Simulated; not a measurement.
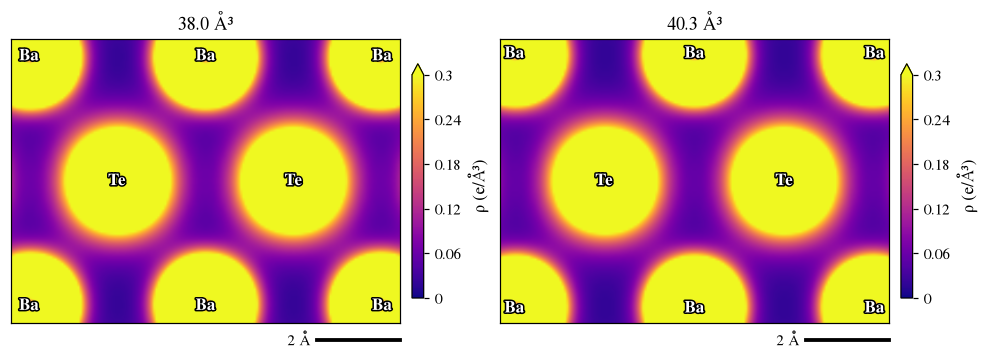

BaTe. The valence pseudo-density of cells scaled evenly to different volumes (given per atom above each panel), on the (011) plane of each (indices in the axes of the cell below), at one length scale and on one colour scale.

A structure from a database of computed crystals, not necessarily the ambient phase.

Method: Kohn-Sham DFT of a periodic cell, PBE, built-in PAW.

Core electrons are frozen (PAW), and the valence fields are smoothed inside the atomic spheres.

The largest cell:

```
Ba Te
1.0
     4.31856    0.00000    0.00000
     0.00000    4.31856    0.00000
     0.00000    0.00000    4.31856
Ba Te
1 1
Direct
  0.00000 0.00000 0.00000
  0.50000 0.50000 0.50000
```

| volume (Å³/atom) | Ba–Te contact in the plane (Å) | ρ at its midpoint (e/Å³) | pressure (GPa) | gap on the mesh (eV) | 
| --- | --- | --- | --- | --- |
| 37.95 | 3.667 | 0.106 | 0.2 | 0.84 | 
| 39.50 | 3.716 | ? | ? | ? | 
| 40.27 | 3.740 | 0.095 | −1.5 | 0.96 | 

### What values belong in the row with question marks?

Over the known rows ln ρ falls by 1.50 per Å of Ba–Te distance (the line through the two), which gives 0.098 e/Å³ at 3.716 Å; the calculation gives 0.099 e/Å³. For the pressure, a straight line in volume between the neighbouring rows gives −0.9 GPa; the calculation gives −1.0. For the gap on the mesh, a straight line in volume between the neighbouring rows gives 0.92 eV; the calculation gives 0.92.

Run times: 3 timed runs behind this (PBE single point; inputs of 2 atoms) took 1.1 s of wall time each, on 2 threads of Arm Neoverse V2. Launch command: `dft run input.yaml --threads 2 --pin off --max-ram 5120MiB --backend cpu --events-out ev --progress --plain --runs-dir out`. The hosts were shared, so the times are rough. The program was a development build.
